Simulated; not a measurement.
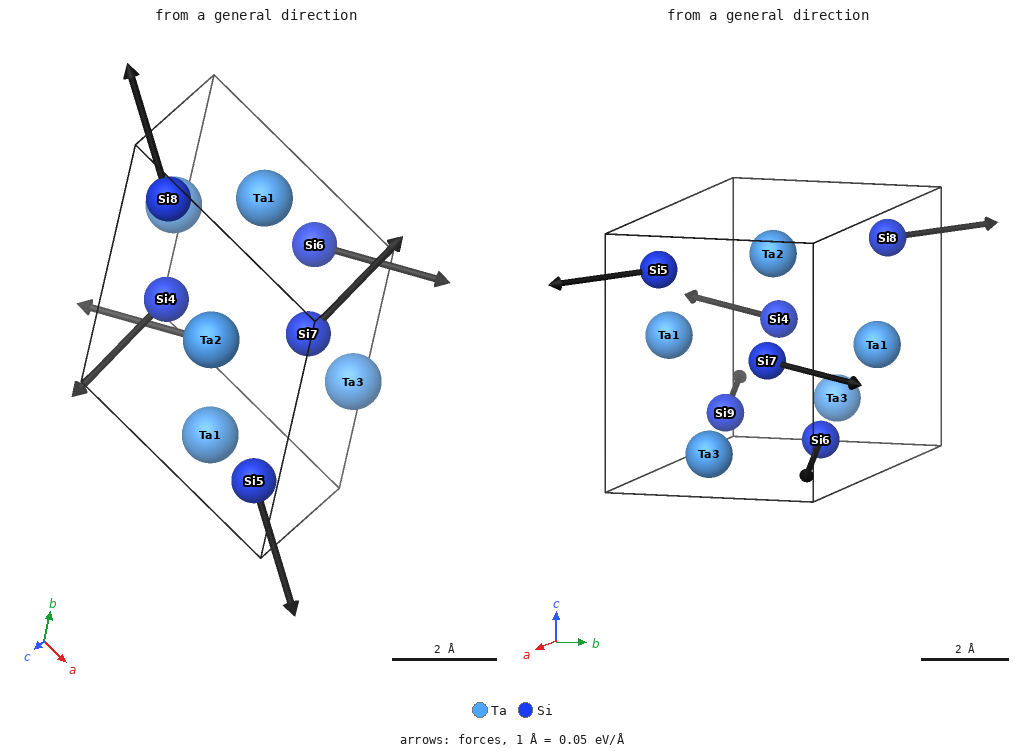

This spheres-only model is shown from two general directions. Atoms at the boundary of the simulation cell (the box) are drawn once for each face, edge or corner they touch. The arrows are the computed forces on the atoms.

System: TaSi₂. The calculation: DFT PBEsol, scalar-relativistic, plane waves, PAW, with a basis cut at 420 eV, a 12×12×6 mesh of k-points, Gaussian smearing of 0.15 eV, no spin polarisation.

Judging by the arrows, is the geometry relaxed?

No. The atoms still feel forces of up to about 0.12 eV/Å, above a usual threshold of 0.01 to 0.03 eV/Å.

Source of the structure: a structure as deposited in the Crystallography Open Database. The cell was then strained or its atoms displaced on purpose. It went into a calculation with the program.

Run time: the PBEsol single point behind this (9 atoms in its input) needed 8.3 s of wall time on 2 threads of Intel Xeon 6975P-C (Granite Rapids), with a peak memory of 0.61 GiB. The host was shared, and the program was a development build.
